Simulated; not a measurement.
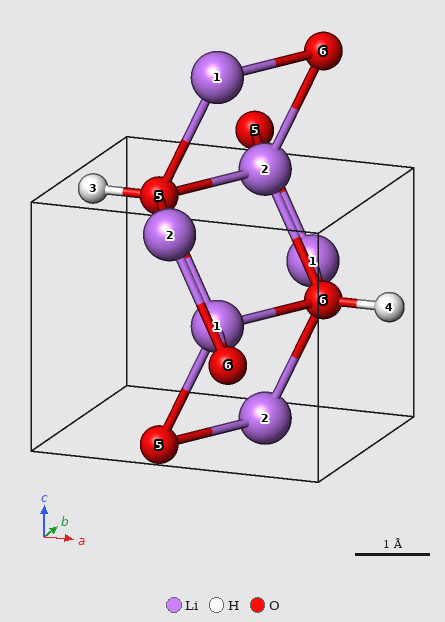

**Figure 1.** The structure as given in the input (ball-and-stick view of the cell of the calculation, seen slightly off an axis; bonded neighbours outside the cell are drawn too; atoms are numbered from 1 in the order of the input). Near neighbours in the crystal (not all of them lie inside the picture): Li has 4 O at 1.97 Å; H has 1 O at 0.97 Å; O has 1 H at 0.97 Å and 4 Li at 1.97 Å.

# Run report: LiHO, single-point calculation

The run: single-point calculation of LiHO (6 atoms in the cell). Method and program: DFT, PBE, plane waves, PAW, no spin polarisation.

The structure derives from a Materials Project entry. The geometry comes from this level: r2scan-rvv10 (a point of a series of volumes). Figures and captions count atoms from 1; the log counts them from 0 in places.

## Log
```
Warning: basis.ecutwfc = 260 eV is below the records' recommended 420 eV, and the density's cutoff is lower with it unless basis.ecutrho_ratio is high enough to keep the records' density cutoff: compare with a run at a higher cutoff
scf.n_extra_bands = 5 over 10 filled bands (N_el = 20.0): the run solves 15 bands
Engine: dft, x86_64-unknown-linux-gnu
Pseudopotentials: kind: paw
Pseudopotential: Li, paw, valence charge 3, recommended cutoff 420 eV (normal), Li.paw
Pseudopotential: H, paw, valence charge 1, recommended cutoff 420 eV (normal), H.paw
Pseudopotential: O, paw, valence charge 6, recommended cutoff 420 eV (normal), O.paw
Functional definition: PBE
  parameter kappa = 0.804
  parameter beta = 0.06672455060314922
  exchange = pbe_x(kappa = kappa, mu = beta*pi^2/3)
  correlation = pbe_c(beta = beta)
Crystal: 6 atoms, lattice volume = 53.063 Å³
Basis set: ecut = 260 eV, 519 PW (Γ), exchange–correlation on 48×40×40 points (8 copies of the dense FFT grid, shifted against one another)
Bands: 15, of which v1, the nominal top of the filled ones, is band 10 counted from 1 (9 counted from 0)
Symmetry: 4 space group operations
Space group: Aem2 (ITA 39), of the structure as read, at distance tolerance 3.8e-5 Å
k-points: 14 of 32 (time reversal used)
Non-local potential: Li, projectors of the file, l = 0: 3, l = 1: 2, l = 2: 1
Non-local potential: H, projectors of the file, l = 0: 2, l = 1: 1
Non-local potential: O, projectors of the file, l = 0: 2, l = 1: 2, l = 2: 1
PAW form: soft (Blöchl's): semilocal exchange-correlation on the pseudo side does not see the compensation charge
PAW one-centre angular grid: Li, 110 points (default); XC on 64 Gauss nodes
PAW one-centre angular grid: H, 110 points (default); XC on 64 Gauss nodes
PAW one-centre angular grid: O, 110 points (default); XC on 64 Gauss nodes
Initial density: superposition of atomic densities (neutral atoms: chi_scale 0, normalization atom), corrected by the library's trained network
Initial wavefunctions: pseudopotential atomic-orbital guess
Functional: x = pbe(κ = 0.804, μ = 0.2195149727645171), c = pbe(β = 0.06672455060314922)
SCF iter   1: F=—  HF=-1577.357685 eV  |F-HF|=—  |Δ(HF+E_count)|=         —  Δρ=3.91e-2  dr2=2.50e-1  ethr=1.77e-3  ⟨swp⟩=5.8  Hψ=1021  notcnv=0
preconditioner: auto → none  [insulator: Δε(μ)=3.972 eV  Ē_g=15.813 eV  σ=0.020 eV  W_gap=1.00  n_scr=14 (ndim 8)  ℏωp=20.4 eV  f_vac=0.028  D(μ)=0.00/eV (n_scr^D=0)  ε∞_Penn≈2.7]
SCF iter   2: F=—  HF=-1577.325175 eV  |F-HF|=—  |Δ(HF+E_count)|=   3.25e-2  Δρ=1.61e-2  dr2=8.39e-2  ethr=1.25e-3  ⟨swp⟩=2.1  Hψ=489  notcnv=0  defer=14
SCF iter   3: F=—  HF=-1577.313793 eV  |F-HF|=—  |Δ(HF+E_count)|=   1.14e-2  Δρ=8.93e-3  dr2=7.03e-3  ethr=4.19e-4  ⟨swp⟩=2.3  Hψ=341  notcnv=0  defer=14
SCF iter   4: F=—  HF=-1577.317479 eV  |F-HF|=—  |Δ(HF+E_count)|=   3.69e-3  Δρ=1.47e-3  dr2=1.93e-4  ethr=3.51e-5  ⟨swp⟩=2.0  Hψ=314  notcnv=0  defer=14
SCF iter   5: F=—  HF=-1577.317703 eV  |F-HF|=—  |Δ(HF+E_count)|=   2.24e-4  Δρ=2.00e-4  dr2=7.35e-6  ethr=9.66e-7  ⟨swp⟩=2.0  Hψ=302  notcnv=0  defer=14
SCF iter   6: F=—  HF=-1577.317996 eV  |F-HF|=—  |Δ(HF+E_count)|=   2.94e-4  Δρ=2.03e-5  dr2=1.10e-7  ethr=3.67e-8  ⟨swp⟩=2.1  Hψ=293  notcnv=0  defer=14
SCF iter   7: F=-1577.317996 eV  HF=-1577.317996 eV  |F-HF|=1.75e-9  |Δ(HF+E_count)|=   4.04e-8  Δρ=2.11e-6  dr2=1.08e-9  ethr=5.00e-10  ⟨swp⟩=8.0  Hψ=898  notcnv=0
SCF 1 converged in 7 iterations: F = -1577.317996 eV  dr2 = 1.08e-9
  greatest PAW one-centre occupation: 0.998 electrons in one spin orbital (limit 2), on the Li atom at site 1 (counted from 0), in its partial waves of l = 0
```

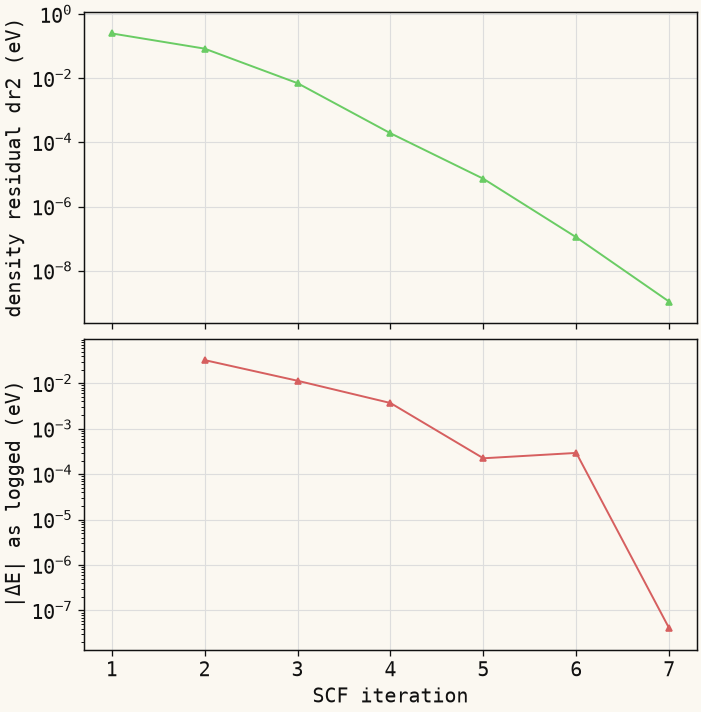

**Figure 2.** Convergence of the self-consistent field: density residual dr2 and size of the energy change against the SCF iteration. The residual falls at every step.

```
SCF converged after 7 iterations
Free energy (F): -1577.317996 eV
Harris-Foulkes:  -1577.317996 eV  (|F-HF|=1.75e-9)
Internal energy: -1577.317996 eV  (E = F + TS)
E sigma→0 (E₀):  -1577.317996 eV
Fermi energy:    2.270852 eV
--- Per-component energies (eV) ---
  E_band       = -258.209167
  E_kinetic    = 438.420101
  E_local      = -1219.584442  (includes V_loc(G=0)·N_el)
  E_nonlocal   = 21.352178
  E_hartree    = 421.325039
  E_xc         = -192.295517
  E_vxc        = -245.878773  (∫ρ·V_xc dr)
  E_paw        = -356.130756  (= ΣΔE_a)
  E_vpaw       = -95.195630  (= ΣTr[D̂ρ^β])
  E_aug_tail   = 0.027004  (compensation charges beyond the density's cutoff)
  E_ewald      = -690.431604
  E_smearing   = -0.000000  (= −TS)
  E_closure    = 0.000000  (closes the sum)
  Σ components = -1577.317996   (vs F -1577.317996, Δ=0.00e0)
--- Forces (eV/Å), atoms counted from 1 ---
  atom   1  Li     0.00000000    -0.00000000    -0.00002043
  atom   2  Li     0.00000000    -0.00000000    -0.00002043
  atom   3  H      0.54130398    -0.00000000    -0.00021207
  atom   4  H     -0.54130398    -0.00000000    -0.00021207
  atom   5  O     -0.36359538     0.00000000     0.00022546
  atom   6  O      0.36359538     0.00000000     0.00022546
  max |Σ_I F_I| component: 1.41e-5 eV/Å
--- Stress (GPa, compression-positive) ---
       -3.488205      -0.000000      -0.000000
       -0.000000      -0.413526      -0.000000
       -0.000000      -0.000000      -0.413601
  P = ⅓ Tr σ = -1.4384 GPa (-14.384 kbar)
--- Band table (eV; the first three rows and the last of 14) ---
  k-point 0: bands = ["-41.9496", "-41.8341", "-17.2221", "-16.7494", "-4.6238", "-3.4586", "-1.3038", "-1.3038", "0.1837", "0.1837", "4.3440", "6.6569", "13.3001", "14.6225", "14.6225"]
  k-point 1: bands = ["-41.9273", "-41.8489", "-17.1436", "-16.8046", "-4.4921", "-3.6858", "-1.3107", "-0.9887", "-0.4154", "0.0470", "5.3407", "7.4268", "11.5407", "13.8919", "14.2636"]
  k-point 2: bands = ["-41.8865", "-41.8865", "-16.9663", "-16.9663", "-4.1239", "-4.1239", "-1.1599", "-1.1599", "-0.4356", "-0.4356", "7.2542", "7.2542", "11.2251", "11.2251", "14.6954"]
  k-point 13: bands = ["-41.8829", "-41.8829", "-16.9276", "-16.9276", "-4.4742", "-4.4742", "-0.9327", "-0.9327", "-0.7987", "-0.7987", "9.2423", "9.2423", "10.4588", "10.4589", "11.7934"]
```

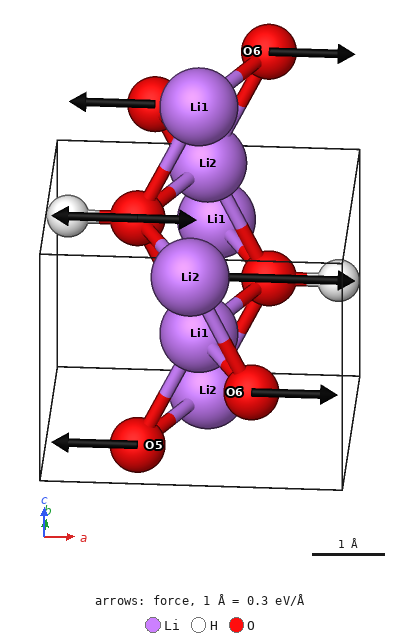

**Figure 3.** Forces on the atoms as black arrows (ball-and-stick view of the cell of the calculation, seen at an oblique angle; bonded neighbours outside the cell are drawn too; atoms are numbered from 1 in the order of the input). The largest act on H3, H4 (0.54 eV/Å); O5, O6 (0.36 eV/Å). 

This output came from the following input.

## Input file
```yaml
crystal:
  lattice:
    - [4.2297021452, 0.0, 0.0]
    - [0.0, 2.5045361199, 2.5045378899]
    - [0.0, -2.5045361199, 2.5045378899]
  atoms:
    - { symbol: Li, position: [0.5, 0.4462735912, 0.4462735912] }
    - { symbol: Li, position: [0.5, 0.9462735912, 0.9462735912] }
    - { symbol: H, position: [0.0671728579, 0.4463139619, 0.9463139619] }
    - { symbol: H, position: [0.9328271421, 0.9463139619, 0.4463139619] }
    - { symbol: O, position: [0.297289236, 0.4462694469, 0.9462694469] }
    - { symbol: O, position: [0.702710764, 0.9462694469, 0.4462694469] }
kpoints:
  mp_grid: { grid: [2, 4, 4] }
hamiltonian:
  xc: pbe
scf:
  occupations: { method: fermi_dirac, width: 0.02 }
  n_extra_bands: 5
output:
  forces: true
  stress: true
  eigenvalues: true
basis:
  ecutwfc: 260
```

Run as:
```bash
dft run input.yaml --threads 2 --pin off --max-ram 3686MiB --backend cpu --events-out ev --progress --plain --runs-dir out
```

## Results in brief

```json
{"quantity": "outcome", "value": "converged"}
{"quantity": "space group (tolerance 0.01 Å)", "value": "P4/nmm (129)"}
{"quantity": "electrons treated", "value": "20"}
{"quantity": "free energy", "value": "−1577.3180 eV"}
{"quantity": "Fermi energy", "value": "2.271 eV"}
{"quantity": "gap on the k-point mesh", "value": "4.16 eV"}
{"quantity": "pressure", "value": "−1.44 GPa"}
{"quantity": "largest force (length of the vector)", "value": "0.541 eV/Å"}
{"quantity": "hardware", "value": "2 threads of Intel Xeon @ 2.50GHz (Skylake/Cascade Lake), 128 GiB of memory available, shared host"}
{"quantity": "wall time", "value": "0.57 s (CPU time 0.92 s)"}
{"quantity": "peak memory", "value": "0.32 GiB"}
```

## Notes

Warnings of the run: the cutoff is below the recommended one. The k-point mesh is coarse for a cell of this size, so the results may not be converged.
